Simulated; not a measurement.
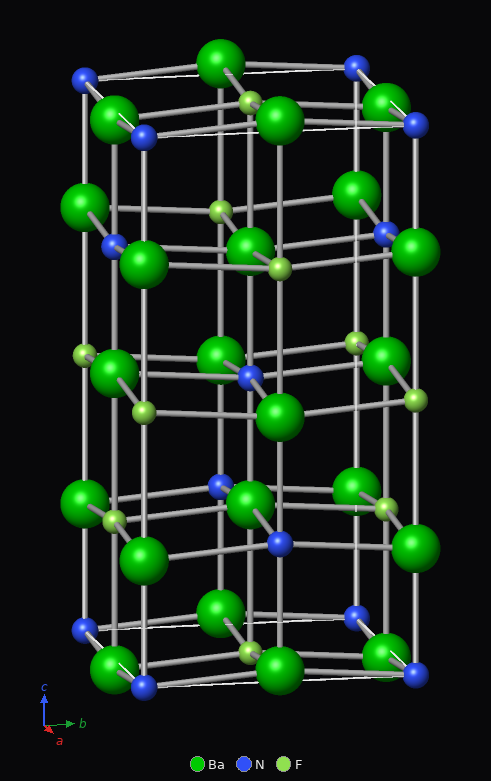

The crystal in a ball-and-stick representation, seen slightly off an axis. The frame is the conventional unit cell; atoms at its boundary are shown with their periodic copies.

The composition is Ba$_{2}$NF.

> What is the coordination of N?

Each N has six Ba in a distorted octahedral arrangement.

> Is the bonded network molecular, chain-like, layered or three-dimensional?

The bonds build a three-dimensional framework.

Starting structure: a structure listed in the Materials Project. Earlier steps of the study, as a rule a relaxation of our own, may have changed the cell and positions, so they can lie some per cent off the listed ones. An electronic-structure calculation with the program was run on it.

The HSE06 single point behind this (8 atoms in its input) needed 8.8 min (wall time) on 4 threads of Intel Xeon at 2.5 GHz (Skylake/Cascade Lake), with a peak memory of 3.6 GiB. The host was shared, and the program was a development build.
